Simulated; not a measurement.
System: Na₂S, space group Fm-3m (No. 225).

The given structure:
```yaml
crystal:
  lattice:
    - [0.00000, 2.88693, 2.88693]
    - [2.88693, 0.00000, 2.88693]
    - [2.88693, 2.88693, 0.00000]
  atoms:
    - { symbol: Na, position: [0.25000, 0.25000, 0.25000] }
    - { symbol: Na, position: [0.75000, 0.75000, 0.75000] }
    - { symbol: S, position: [0.00000, 0.00000, 0.00000] }
```

Calculation: optical phonons of an insulator on the approach to the zone centre along x, y and z with the field of polar modes, imaginary frequencies are negative; plane waves with PAW datasets. Level: PBE, no spin polarisation.

```json
{"setting": "wave cutoff", "value": "420 eV"}
{"setting": "k mesh", "value": "8×8×8"}
{"setting": "occupations", "value": "fixed"}
{"setting": "pressure", "value": "25 GPa"}
```

What does the calculation give for the polar optical modes, transverse and longitudinal, approaching the zone centre along x?

The transverse (TO, twofold) lines lie at 376.1 and the longitudinal (LO) ones at 429.3 cm⁻¹, the same along x, y and z by the cubic symmetry.

| at | frequency (cm⁻¹) | degeneracy | dipole strength ((D/Å)²/amu) |
| --- | --- | --- | --- |
| x | 300.3 | 3 | 0 |
| x | 376.1 | 2 | 6.78 |
| x | 429.3 | 1 | 3.39 |

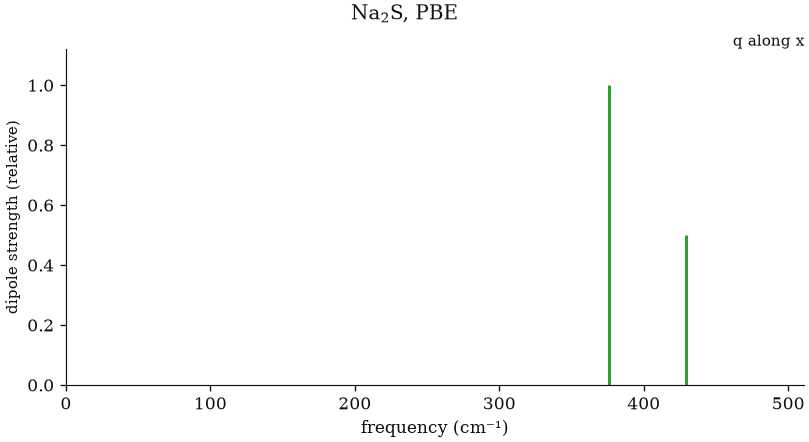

The spectrum is scaled to its strongest line.

The PBE phonon run behind this needed 63 s of wall time on one thread of Arm Neoverse V2, with a peak memory of 0.55 GiB. Launch command: `dft run input.yaml --threads 1 --pin off --max-ram 1228MiB --backend cpu --events-out ev --progress --plain --runs-dir out`. The host was shared, and the program was a development build.
